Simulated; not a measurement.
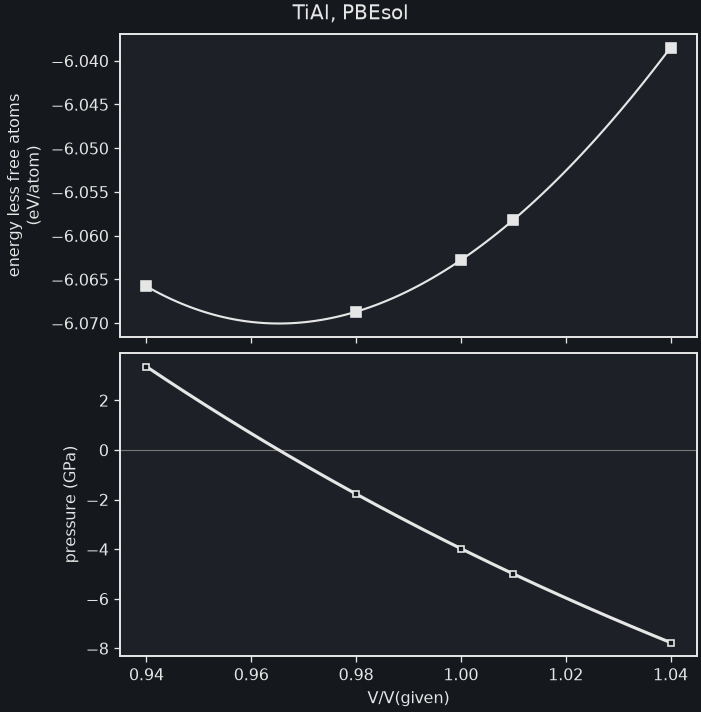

The picture above shows the energy less free atoms and pressure against V/V(given) for TiAl, space group P4/mmm (No. 123).

Cell as given: a = 2.837 Å, b = 2.837 Å, c = 4.059 Å, α = 90.00°, β = 90.00°, γ = 90.00°; 2 atoms.

Computed with an electronic-structure code: periodic Kohn-Sham DFT of a crystal at fixed atoms, scaled to the stated factor times the given cell; pressure positive in compression, energy less spherical unpolarised free atoms. Level: PBEsol.

- method: all-electron LAPW
- relativity: scalar
- k mesh: 12×12×8
- occupations: Fermi–Dirac
- smearing width: 0.05 eV
- basis error target: 1 (meV/atom)
- nucleus: Gaussian

V(given) is 16.34 Å³/atom.

How stiff is the solid, and where is its volume at rest?

A third-order Birch–Murnaghan fit gives V0 = 15.77 Å³/atom, B0 = 121 GPa and B′ = 3.8.

How does the pressure vary with V/V(given)?

It falls from 3.4 GPa at V/V(given) 0.94 to −7.8 GPa at 1.04, and changes sign near 0.97.

Keep in mind: the atomic fractions, and in a volume scan the shape, are frozen while scaling, which makes layered, chain and framework solids too stiff.

Run times: 5 timed runs behind this (inputs of 2 atoms) took 30 to 36 s of wall time each (median 30 s), on one thread of Arm Neoverse N1. Launch command: `dft run input.yaml --threads 1 --pin off --max-ram 3072MiB --backend cpu --events-out ev --progress --plain --runs-dir out`. The hosts were shared, and the program was a development build.
